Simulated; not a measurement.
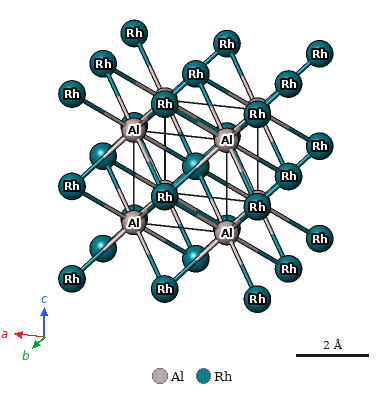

The figure gives a ball-and-stick picture of the atoms, viewed from a general direction. The conventional unit cell is outlined; an atom on or near a face, edge or corner is repeated at each equivalent position. Outside the box, the atoms bonded to those within are drawn.

The composition is AlRh.

> Which prototype does it follow?

Caesium chloride (CsCl, B2) type.

> To which atoms is each Al bonded?

Eight Rh in a cubic arrangement at about 2.4 Å. Not all metal-metal contacts are counted.

> How is Rh coordinated?

Each Rh has eight Al in a cubic arrangement at about 2.4 Å. Not all metal-metal contacts are counted.

> In how many dimensions do the bonds extend?

The bonds build a three-dimensional framework.

Its origin is a structure listed in the Materials Project. The cell was then strained or its atoms displaced on purpose. It was run through an electronic-structure code as a DFT input.

At this level of theory the cell isn't at rest (compressed, at 94 GPa), so its distances can differ from those at equilibrium, the more so the softer the solid.

Timing: the r2SCAN single point behind this (2 atoms in its input) needed 5.8 s (wall time) on one thread (processor not recorded). The program was a development build.
